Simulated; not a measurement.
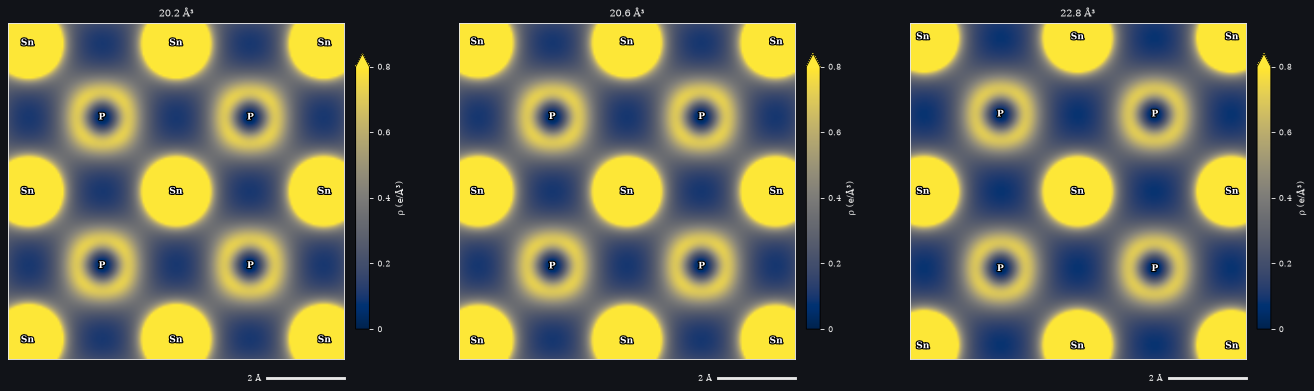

SnP. The valence charge density (pseudo) of cells scaled evenly to different volumes (given per atom above each panel), on the (011) plane of each (indices in the axes of the cell below), at one length scale and on one colour scale.

A structure from a database of computed crystals, not necessarily the ambient phase.

Computed with Kohn-Sham DFT of a periodic cell, PBE, built-in PAW.

In a PAW calculation such maps are meaningful between the atoms, not at the nuclei.

The largest cell:

```
Sn P
1.0
     0.00000    2.83385    2.83385
     2.83385    0.00000    2.83385
     2.83385    2.83385    0.00000
Sn P
1 1
Direct
  0.50000 0.50000 0.50000
  0.00000 0.00000 0.00000
```

| volume (Å³/atom) | Sn–P contact in the plane (Å) | ρ at its midpoint (e/Å³) | pressure (GPa) | 
| --- | --- | --- | --- |
| 20.18 | 2.723 | 0.348 | 7.0 | 
| 20.61 | 2.742 | 0.338 | 4.9 | 
| 21.47 | 2.779 | ? | ? | 
| 22.76 | 2.834 | 0.292 | −2.5 | 

Q: What values belong in the row with question marks?

A: Over the known rows ln ρ falls by 1.58 per Å of Sn–P distance (a least-squares line), which gives 0.319 e/Å³ at 2.779 Å; the calculation gives 0.318 e/Å³. For the pressure, a straight line in volume between the neighbouring rows gives 1.9 GPa; the calculation gives 1.3, lower because pressure rises ever faster on compression.

Timing: 4 timed runs behind this (PBE single point; inputs of 2 atoms) needed 1.6 to 2.1 s of wall time each, on one thread of Intel Xeon at 2.3 GHz. Launch command: `dft run input.yaml --threads 1 --pin off --max-ram 3584MiB --backend cpu --events-out ev --progress --plain --runs-dir out`. The hosts were shared, and the program was a development build.
